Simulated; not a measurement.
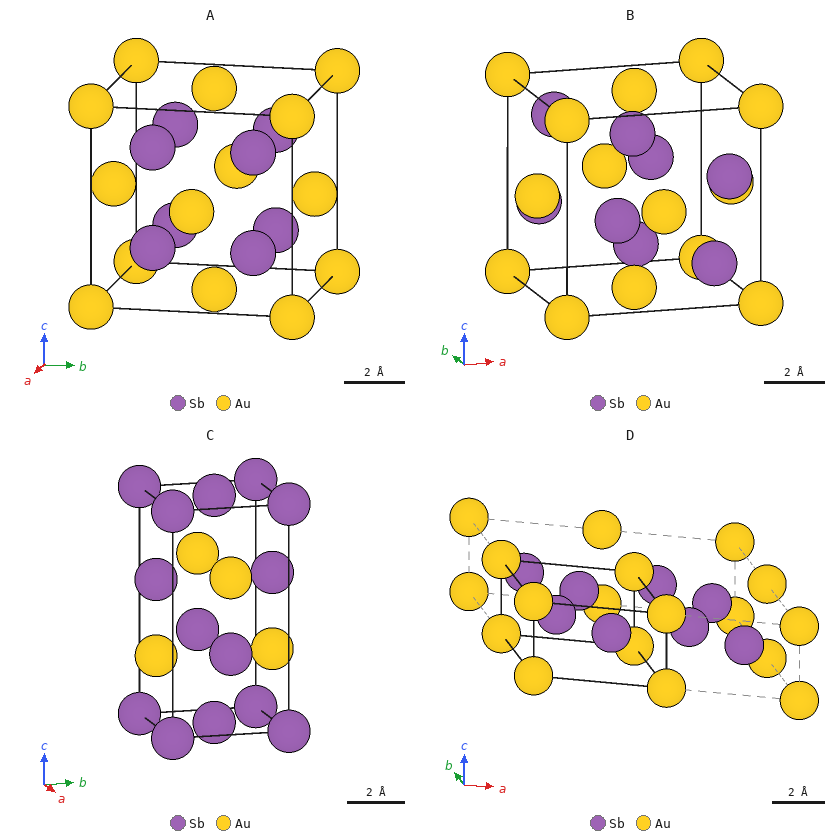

Four structures of Sb$_{2}$Au, each relaxed to rest (conventional cells in solid outline, small ones repeated, each panel with its own scale). Method: DFT PBE, scalar-relativistic, plane waves, PAW, without spin polarisation.

Name the structure in each panel.

A: antifluorite, Fm-3m; B: pyrite, Pa-3; C: 6 atoms a cell on a primitive tetragonal lattice, P4/nmm; D: AlB₂ type, P6/mmm.

Which of these is lowest in energy, and how far above it do the others lie?

B, then A (+127 meV/atom), C (+221 meV/atom) and D (+297 meV/atom), energies at zero smearing.

Collect the results in a table.

| panel | structure | E − E(lowest) (meV/atom) | volume (Å³/atom) | gap (eV) |
| --- | --- | --- | --- | --- |
| B | Pa-3 | 0 | 26.0 | metal |
| A | Fm-3m | 127 | 27.2 | metal |
| C | P4/nmm | 221 | 25.1 | metal |
| D | P6/mmm | 297 | 24.9 | metal |

Some of these may be structure types tried for this composition rather than known phases, and the most stable form need not be among them. Gaps are taken on the k-mesh or band path of each run.

Time and hardware: 4 timed runs behind this (inputs of 3 to 12 atoms) took 39 s to 4.1 min of wall time each, on one thread of Arm Neoverse V1 or Intel Xeon Platinum 8259CL (Skylake/Cascade Lake), where recorded. Some hosts were shared, and the program was a development build.
